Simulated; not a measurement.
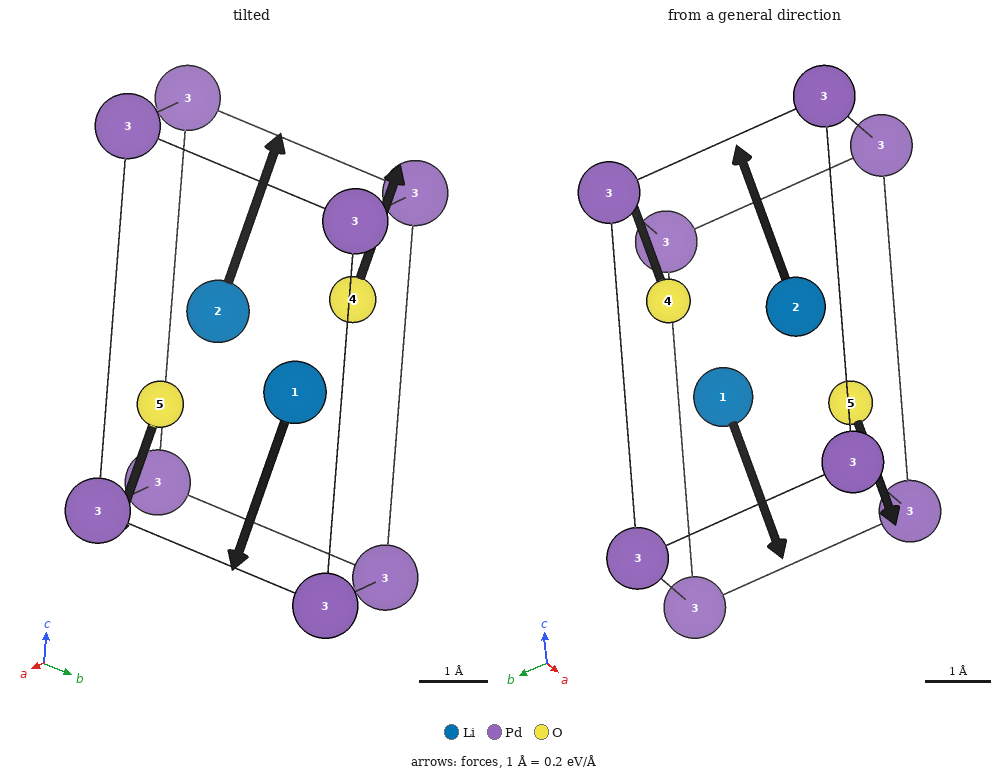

A spheres-only rendering, viewed slightly off an axis and from a general direction. The frame is the cell (the run's own, in a reduced setting); atoms at its boundary are shown with their periodic copies. The arrows are the computed forces on the atoms.

System: Li2PdO2. Electronic-structure method: unnamed code, DFT LDA, scalar-relativistic, plane waves, PAW. Parameters: cutoff 420 eV, k-points about 0.22 Å⁻¹ apart, Gaussian smearing of 0.05 eV, no spin polarisation.

Question: Do the forces show a relaxed structure?

Answer: No. The atoms still feel forces of up to about 0.49 eV/Å, far above a usual threshold of 0.01 to 0.03 eV/Å.

Question: Name the atom under the greatest force.

Answer: Li1 and Li2, about 0.49 eV/Å.

The model was built from a structure as deposited in the Crystallography Open Database. The cell was then strained or its atoms displaced on purpose. It was run through an electronic-structure code as a DFT input.

Cost: the LDA single point behind this (5 atoms in its input) took 13 s of wall time on one thread (processor not recorded). The program was a development build.
